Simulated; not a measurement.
## Single-point calculation of Ta₂₆ReN₂₇ (charge +1) (part 2 of 2)

Continued. System: Ta₂₆ReN₂₇ (defect cell, 54 atoms in the cell, total charge +1). Method: DFT PBE, scalar-relativistic, plane waves, PAW, spin-polarised; cutoff 420 eV, 3×3×2 k-mesh, Gaussian smearing of 0.05 eV, collinear spins. The structure derives from an entry of the Crystallography Open Database.

**Output, continued**
```
  atom  48  N      0.01276779     0.01475413    -0.00296066
  atom  49  N     -0.00821003    -0.00103859     0.00595248
  atom  50  N      0.00849001    -0.01326035     0.02087860
  atom  51  N      0.00717988    -0.00798864    -0.01994773
  atom  52  N     -0.00456969     0.00282451    -0.01133600
  atom  53  N      0.00005273    -0.00982630     0.00726116
  atom  54  N     -0.00163955    -0.00547716    -0.02562224
  max |Σ_I F_I| component: 2.88e-7 eV/Å
--- Band table (eV; the first three rows and the last of 20) ---
  k-point 0 ↑: bands = ["-61.5500", "-49.5826", "-49.5605", "-49.5600", "-49.5596", "-49.5592", "-49.5547", "-49.5372", "-49.5332", "-49.5327", ... 89 levels left out ..., "-15.5105", "-15.5097", "-15.4117", "-15.3994", "-15.3843", "-15.3674", "-15.2962", "-14.8973", "-14.8857", "1.4271", "2.8085", "2.8108", "2.8979", "2.8983", "2.9650", "3.0688", "3.2569", "3.3877", "3.3899", "3.4132", "3.4983", "3.5000", "3.6698", "3.6721", "3.6788", "3.6797", "3.6987", "3.6996", "3.7102",
      "3.7124", "3.7267", "3.7338", "3.7349", "3.8135", "4.1397", "4.1404", "10.4336", "11.4131", "11.4140", "11.4729", "11.5100", "11.5109", "11.6282", "11.6284", "11.6426", "11.6580", "11.6590", "11.6743", "11.6753", "11.6783", "11.6791", "11.7544", "11.8205", "11.8832", "11.9515", "11.9690", "11.9886", "12.0594", "12.0598", "12.1062", "12.1067", "12.8816", "12.8820", "12.8974", "12.8978", "12.9718", "12.9720", "12.9959", "12.9961",
      "13.0847", "13.0860", "13.1024", "13.1028", "13.2035", "13.2038", "13.2788", "13.2867", "13.2878", "13.6574", "13.7453", "13.7515", "13.7704", "13.7916", "13.8389", "13.8740", "13.9008", "14.0297", "14.0331", "14.0504", "14.0794", "14.4186", "14.4197", "14.7253", "14.7265", "14.7319", "14.7341", "14.7568", "14.7570", "14.8063", "14.8068", "14.8225", "14.8227", "14.8736", "14.8739", "14.8899", "15.0846", "15.0964", "15.0982", "15.1966",
      "15.1991", "15.2147", "15.2170", "15.2179", "15.2206", "15.3414", "15.7161", "15.7927", "15.8762", "16.1729", "16.4467", "17.1376", "17.1402", "17.1980", "17.1989", "17.2074", "17.2084", "17.3683", "17.3688", "17.6913", "17.6931", "17.7478", "17.8199", "17.8229", "17.8275", "17.8652", "17.8688", "17.8851", "17.8877", "17.8971", "17.9720", "17.9948", "18.7934", "18.7954", "19.8199", "20.0169", "20.1308", "20.1323", "20.6437", "20.6472",
      "20.7483", "20.7508", "20.9329", "21.0608", "21.2859", "21.3534", "21.3546", "21.4034", "21.4049", "21.4302", "21.4313", "21.4434", "21.4453", "21.4498", "21.4505", "21.5416", "21.5466", "21.6468", "21.6704", "21.7222", "21.7245", "21.8699", "21.8871", "21.8995", "21.9793", "21.9805", "22.0034", "22.0149", "22.0239", "22.0512", "22.0570", "22.0600", "22.1441", "22.1491", "22.1498", "22.2250", "22.2266", "22.3074", "22.4742", "22.4775",
      "22.5851", "22.5855", "22.7579", "22.7932", "22.8222", "22.8236", "22.8809", "22.8815", "22.9099", "22.9110", "22.9769"]
  k-point 1 ↑: bands = ["-61.5500", "-49.5783", "-49.5615", "-49.5564", "-49.5559", "-49.5555", "-49.5551", "-49.5396", "-49.5392", "-49.5387", ... 89 levels left out ..., "-15.5259", "-15.5256", "-15.5105", "-15.5097", "-15.3029", "-15.0835", "-15.0753", "-15.0540", "-15.0392", "1.8826", "1.9722", "3.0071", "3.0087", "3.1185", "3.1650", "3.1654", "3.1737", "3.1771", "3.1996", "3.2003", "3.2412", "3.5217", "3.5240", "3.5246", "3.6669", "3.6729", "3.6984", "3.7320", "3.8351",
      "3.8368", "3.9215", "3.9216", "3.9804", "3.9815", "4.0297", "4.0307", "10.7740", "11.3061", "11.3332", "11.4410", "11.5402", "11.5412", "11.6129", "11.6148", "11.6156", "11.6261", "11.6452", "11.6658", "11.6666", "11.6800", "11.6806", "11.7123", "11.7127", "11.7417", "11.7427", "11.9014", "11.9016", "12.3789", "12.3793", "12.5293", "12.5296", "12.5385", "12.5387", "12.7146", "12.7153", "12.7732", "12.7738", "12.7899", "12.8358",
      "12.8632", "13.0096", "13.1967", "13.2556", "13.4937", "13.5352", "13.6902", "13.6921", "13.7416", "13.7430", "13.7957", "13.7962", "13.7996", "13.8018", "13.8574", "13.8589", "13.9112", "13.9126", "14.0277", "14.0728", "14.0814", "14.1181", "14.3431", "14.4050", "14.4053", "14.4215", "14.5124", "14.6112", "14.6114", "14.7582", "14.7599", "14.8983", "14.9227", "14.9236", "14.9243", "14.9246", "14.9300", "14.9324", "14.9839", "14.9959",
      "15.0069", "15.2470", "15.2472", "15.3971", "15.6968", "15.6980", "15.7931", "15.7967", "16.3243", "16.7752", "16.7759", "16.9025", "17.0532", "17.0695", "17.1178", "17.1191", "17.2877", "17.2910", "17.4408", "17.4582", "17.6086", "17.6100", "17.7449", "17.7471", "17.7589", "17.7611", "17.8381", "17.8398", "18.0123", "18.0808", "18.0826", "18.1117", "18.1134", "18.1492", "18.9747", "19.0704", "20.1033", "20.1062", "20.6936", "20.8004",
      "20.8477", "20.8789", "20.8790", "20.8800", "21.2278", "21.2293", "21.2657", "21.2670", "21.2824", "21.2849", "21.3018", "21.3030", "21.5847", "21.5865", "21.5905", "21.6178", "21.6280", "21.6386", "21.6538", "21.6559", "21.7670", "21.7679", "21.7773", "21.7813", "21.7826", "22.0507", "22.1465", "22.1591", "22.1614", "22.2051", "22.2086", "22.3486", "22.3501", "22.3774", "22.3870", "22.4611", "22.4619", "22.5528", "22.6276", "22.6291",
      "22.7031", "22.7053", "22.8568", "22.8586", "22.8616", "22.8710", "22.8737", "23.0479", "23.0484", "23.0896", "23.0903"]
  k-point 2 ↑: bands = ["-61.5500", "-49.5790", "-49.5700", "-49.5664", "-49.5533", "-49.5512", "-49.5496", "-49.5425", "-49.5407", "-49.5390", ... 89 levels left out ..., "-15.5158", "-15.5117", "-15.4078", "-15.3981", "-15.3810", "-15.3660", "-15.2956", "-14.8972", "-14.8857", "1.6613", "2.2551", "2.5753", "2.9616", "3.0544", "3.1460", "3.2429", "3.3133", "3.3160", "3.3376", "3.3683", "3.4885", "3.5209", "3.6587", "3.6774", "3.6893", "3.6923", "3.7105", "3.7138", "3.7216",
      "3.7224", "3.7343", "3.7425", "3.8922", "3.9051", "3.9546", "4.0897", "10.6496", "11.0606", "11.0838", "11.2727", "11.2927", "11.3291", "11.3552", "11.4687", "11.4718", "11.5423", "11.6229", "11.6627", "11.7556", "11.8883", "11.9094", "11.9253", "12.0899", "12.1410", "12.1732", "12.2099", "12.2463", "12.2757", "12.2767", "12.3590", "12.4924", "12.5531", "12.5671", "12.5747", "12.7803", "12.8036", "12.8623", "12.8789", "12.8996",
      "12.9245", "13.0391", "13.0835", "13.1916", "13.2080", "13.3344", "13.3645", "13.5032", "13.5228", "13.7153", "13.7409", "13.7799", "13.8048", "13.8159", "13.9011", "13.9099", "13.9759", "13.9806", "14.0143", "14.0248", "14.0418", "14.1152", "14.1336", "14.3761", "14.4193", "14.5526", "14.5835", "14.6650", "14.7027", "14.7697", "14.8236", "14.9810", "14.9881", "15.0493", "15.0616", "15.0618", "15.1064", "15.1140", "15.2164", "15.2638",
      "15.3622", "15.3861", "15.4038", "15.5007", "15.5201", "15.5900", "15.6049", "15.8336", "15.9073", "16.0012", "16.0939", "16.7642", "16.9746", "16.9794", "17.0598", "17.1074", "17.1604", "17.2839", "17.2970", "17.4572", "17.4832", "17.5528", "17.5588", "17.7449", "17.7475", "17.7639", "17.9640", "17.9916", "18.5236", "18.5679", "18.6922", "18.7192", "18.7687", "19.5571", "19.6405", "19.9662", "20.1455", "20.2251", "20.4322", "20.5263",
      "20.6557", "20.6781", "20.8000", "20.8389", "20.8623", "20.9189", "20.9498", "20.9608", "20.9838", "20.9978", "21.0263", "21.0443", "21.2460", "21.2639", "21.3956", "21.4214", "21.6449", "21.6565", "21.6812", "21.7112", "21.7311", "21.8453", "21.8460", "21.8660", "21.9414", "21.9526", "22.0453", "22.0663", "22.1227", "22.1267", "22.1633", "22.1889", "22.2482", "22.2676", "22.2738", "22.4117", "22.4143", "22.5399", "22.5561", "22.6052",
      "22.6513", "22.7728", "22.7851", "22.7873", "22.8262", "22.8848", "22.9929", "23.0140", "23.0371", "23.0388", "23.1037"]
  k-point 9 ↓: bands = ["-61.5500", "-49.5748", "-49.5658", "-49.5622", "-49.5579", "-49.5491", "-49.5490", "-49.5456", "-49.5455", "-49.5367", ... 89 levels left out ..., "-15.5300", "-15.5263", "-15.5151", "-15.5103", "-15.3022", "-15.0830", "-15.0749", "-15.0536", "-15.0387", "2.0789", "2.1727", "2.5797", "2.6806", "2.8715", "2.9819", "3.0952", "3.2131", "3.2254", "3.3033", "3.4137", "3.4201", "3.5363", "3.5887", "3.6379", "3.7332", "3.7392", "3.8186", "3.8271", "3.8358",
      "3.8421", "3.8709", "3.8821", "3.9134", "3.9631", "3.9893", "3.9994", "10.8374", "11.0714", "11.1280", "11.1724", "11.2274", "11.3637", "11.4105", "11.4125", "11.4466", "11.5262", "11.5373", "11.8212", "11.8364", "11.9553", "11.9944", "12.0032", "12.0208", "12.0692", "12.0754", "12.1268", "12.1823", "12.1919", "12.2327", "12.2929", "12.3188", "12.4711", "12.4844", "12.5833", "12.6607", "12.7890", "12.8438", "12.8640", "12.8880",
      "13.3151", "13.3259", "13.3462", "13.3889", "13.4460", "13.4478", "13.5516", "13.6249", "13.6484", "13.6618", "13.6871", "13.7070", "13.7508", "13.8148", "13.8299", "13.9029", "13.9236", "13.9829", "13.9853", "13.9914", "14.0034", "14.0342", "14.0377", "14.0771", "14.1660", "14.2517", "14.3213", "14.6156", "14.6356", "14.6678", "14.7339", "14.7858", "14.8251", "14.8291", "15.0270", "15.1150", "15.2259", "15.2758", "15.3253", "15.3868",
      "15.3954", "15.4471", "15.4475", "15.5665", "15.6288", "15.6560", "15.6796", "15.7852", "16.3330", "16.4906", "16.5302", "16.8000", "16.8955", "17.0070", "17.0292", "17.0840", "17.2425", "17.2563", "17.4323", "17.5114", "17.6017", "17.6485", "17.6898", "17.7476", "17.7754", "17.8085", "17.8103", "17.9103", "17.9894", "18.0504", "18.0777", "18.1192", "18.3613", "18.5818", "19.4277", "19.5960", "19.9570", "20.0953", "20.3821", "20.4609",
      "20.6040", "20.7587", "20.7860", "20.8099", "20.8148", "20.8332", "20.9247", "20.9281", "20.9865", "21.0001", "21.1939", "21.2002", "21.3915", "21.4080", "21.4206", "21.5206", "21.5501", "21.5859", "21.7059", "21.7357", "21.7386", "21.7910", "21.7948", "21.8228", "21.8883", "22.0358", "22.0486", "22.0528", "22.0542", "22.1163", "22.1435", "22.2710", "22.3366", "22.3935", "22.4415", "22.5329", "22.5494", "22.6737", "22.7018", "22.7455",
      "22.7520", "22.8539", "22.8807", "22.9087", "22.9617", "23.0640", "23.0984", "23.1042", "23.1189", "23.1483", "23.1844"]
--- Löwdin populations: 54 sites ---
  site symbol       q [e]    m [muB]
     0     Re     14.3237     0.0000
     1     Ta     12.3121    -0.0000
     2     Ta     12.3119    -0.0000
     3     Ta     12.3642    -0.0000
     4     Ta     12.3603     0.0000
     5     Ta     12.3602     0.0000
     6     Ta     12.3814     0.0000
     7     Ta     12.3574    -0.0000
     8     Ta     12.3574    -0.0000
     9     Ta     12.1142     0.0000
    10     Ta     12.1220     0.0000
    11     Ta     12.1140     0.0000
    12     Ta     12.1140     0.0000
    13     Ta     12.1220     0.0000
    14     Ta     12.1140     0.0000
    15     Ta     12.1143     0.0000
    16     Ta     12.1218     0.0000
    17     Ta     12.1143     0.0000
    18     Ta     12.1144     0.0000
    19     Ta     12.1218     0.0000
    20     Ta     12.1142     0.0000
    21     Ta     12.1140     0.0000
    22     Ta     12.1220     0.0000
    23     Ta     12.1140     0.0000
    24     Ta     12.1141     0.0000
    25     Ta     12.1221     0.0000
    26     Ta     12.1140     0.0000
    27      N      5.6784    -0.0000
    28      N      5.6782    -0.0000
    29      N      5.6782    -0.0000
    30      N      5.6675    -0.0000
    31      N      5.6757     0.0000
    32      N      5.6757     0.0000
    33      N      5.6581    -0.0000
    34      N      5.6823     0.0000
    35      N      5.6823     0.0000
    36      N      5.6582    -0.0000
    37      N      5.6824     0.0000
    38      N      5.6824     0.0000
    39      N      5.6788    -0.0000
    40      N      5.6785    -0.0000
    41      N      5.6785    -0.0000
    42      N      5.6674     0.0000
    43      N      5.6756     0.0000
    44      N      5.6756     0.0000
    45      N      5.6787    -0.0000
    46      N      5.6784    -0.0000
    47      N      5.6784    -0.0000
    48      N      5.6675     0.0000
    49      N      5.6757     0.0000
    50      N      5.6757     0.0000
    51      N      5.6581    -0.0000
    52      N      5.6824     0.0000
    53      N      5.6824     0.0000
  spilling = 0.005213 (of n_electrons = 487.000000)
--- Bader charges: 54 sites ---
  site symbol  charge [e]  shift [e]    m [muB]
     0     Re      0.4655     0.0002     0.0000
     1     Ta      1.4806     0.0028     0.0000
     2     Ta      1.4800     0.0028     0.0000
     3     Ta      1.2972     0.0027     0.0000
     4     Ta      1.2882     0.0023     0.0000
     5     Ta      1.2879     0.0023     0.0000
     6     Ta      1.2653     0.0026     0.0000
     7     Ta      1.3084     0.0025     0.0000
     8     Ta      1.3080     0.0025     0.0000
     9     Ta      1.9171     0.0001     0.0000
    10     Ta      1.8824     0.0000     0.0000
    11     Ta      1.9180     0.0001     0.0000
    12     Ta      1.9184     0.0002     0.0000
    13     Ta      1.8830     0.0000     0.0000
    14     Ta      1.9186     0.0002     0.0000
    15     Ta      1.9173     0.0001     0.0000
    16     Ta      1.8837     0.0000     0.0000
    17     Ta      1.9173     0.0001     0.0000
    18     Ta      1.9168     0.0001     0.0000
    19     Ta      1.8834     0.0000     0.0000
    20     Ta      1.9174     0.0001     0.0000
    21     Ta      1.9179     0.0001     0.0000
    22     Ta      1.8824     0.0000     0.0000
    23     Ta      1.9178     0.0001     0.0000
    24     Ta      1.9179     0.0001     0.0000
    25     Ta      1.8828     0.0000     0.0000
    26     Ta      1.9184     0.0002     0.0000
    27      N     -1.6585     0.0011     0.0000
    28      N     -1.6608     0.0009     0.0000
    29      N     -1.6608     0.0009     0.0000
    30      N     -1.6585     0.0010     0.0000
    31      N     -1.6591     0.0009     0.0000
    32      N     -1.6591     0.0009     0.0000
    33      N     -1.5571     0.0002     0.0000
    34      N     -1.6587     0.0010     0.0000
    35      N     -1.6586     0.0010     0.0000
    36      N     -1.5569     0.0002     0.0000
    37      N     -1.6585     0.0010     0.0000
    38      N     -1.6585     0.0010     0.0000
    39      N     -1.6584     0.0011     0.0000
    40      N     -1.6608     0.0009     0.0000
    41      N     -1.6606     0.0009     0.0000
    42      N     -1.6583     0.0010     0.0000
    43      N     -1.6591     0.0009     0.0000
    44      N     -1.6592     0.0009     0.0000
    45      N     -1.6583     0.0011     0.0000
    46      N     -1.6607     0.0009     0.0000
    47      N     -1.6608     0.0009     0.0000
    48      N     -1.6585     0.0010     0.0000
    49      N     -1.6591     0.0009     0.0000
    50      N     -1.6591     0.0009     0.0000
    51      N     -1.5569     0.0002     0.0000
    52      N     -1.6585     0.0010     0.0000
    53      N     -1.6584     0.0010     0.0000
  estimated error of the sums over rays = 9.3e-4 e
```

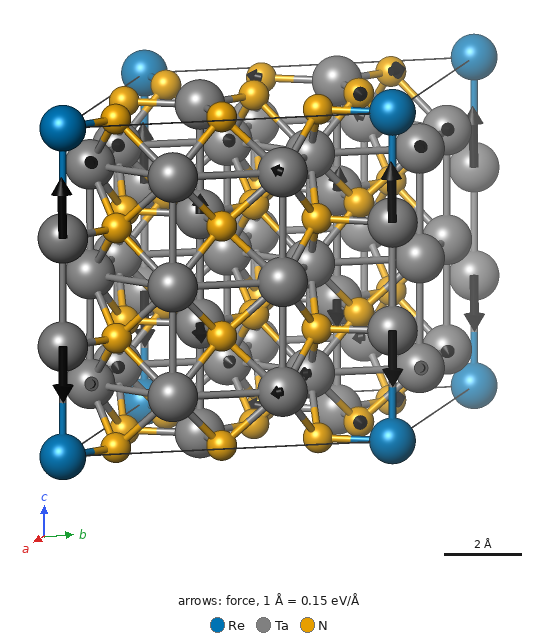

**Figure 1.** Forces on the atoms as black arrows (ball-and-stick view of the cell of the calculation, seen slightly off an axis); the smallest are left out. The largest act on Ta3 (0.24 eV/Å); Ta2 (0.23 eV/Å); Ta5 (0.11 eV/Å); Ta6 (0.10 eV/Å), among others. Atoms are counted from 1 in the order of the input and aren't labelled in the picture. The geometry is not a stationary point of this energy.

**Key numbers**

| quantity | value |
| --- | --- |
| outcome | converged |
| electrons treated | 487 |
| free energy | −279554.3436 eV |
| Fermi energy | 19.803 eV |
| gap on the k-point mesh | none (metallic) |
| net moment of the cell | 0.00 μB |
| integrated absolute moment | 0.00 μB |
| largest force (length of the vector) | 0.245 eV/Å |
| hardware | 8 threads of Arm Neoverse V1, 24 GiB of memory available, shared host |
| wall time | 5.2 min (CPU time 40 min) |
| peak memory | 7.5 GiB |

The program warns: starting moments were lost or changed. The cell is charged and computed with a neutralising background, so its energy and pressure depend on the cell and aren't those of a real crystal. Spin–orbit coupling is left out, which matters for Re and Ta.
